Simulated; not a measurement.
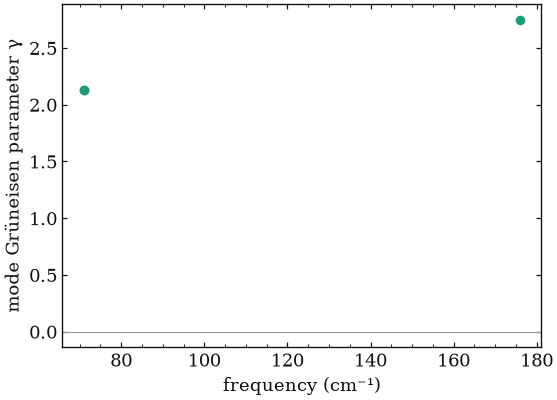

The figure shows the mode Grüneisen parameters against frequency for Ag, space group P6_3/mmc (No. 194).

Starting cell:
```xyz
2
Lattice="2.8642 0.0000 0.0000 -1.4321 2.4804 0.0000 0.0000 0.0000 4.7003" Properties=species:S:1:pos:R:3 pbc="T T T"
Ag    0.0000    1.6536    1.1751
Ag    1.4321    0.8268    3.5252
```

Calculation: mode Grüneisen parameters, minus d ln(frequency) over d ln(volume), from cells at 0.98 and 1.02 times the rest volume with shape and atoms relaxed, modes matched by rank; plane waves with PAW datasets, Γ-centred k mesh. Level: PBEsol, no spin polarisation.

```csv
setting,value
wave cutoff,420 eV
k mesh,18×18×10
occupations,Fermi–Dirac
smearing width,0.15 eV
phonon method,linear response
q mesh,1×1×1
```

> What range do the mode Grüneisen parameters cover, and does any mode soften under pressure?

They run from 2.13 to 2.75; none is negative, so every mode shown stiffens under compression.

Limits of the calculation: metal sensitive to the k mesh.

The computed values:

```
     at  frequency (cm⁻¹)     γ
(0 0 0)              71.1  2.13
(0 0 0)              71.1  2.13
(0 0 0)             175.9  2.75
```

Wall times: PBEsol fixed-volume relaxation (2 runs, 2 atoms), 13 s each; PBEsol cell relaxation (2 atoms), 15 s; PBEsol phonon run (3 runs), 57 to 58 s each. They ran on one thread of Intel Xeon 6975P-C (Granite Rapids). This isn't a like-for-like benchmark. The hosts were shared, so the times are rough. The program was a development build.
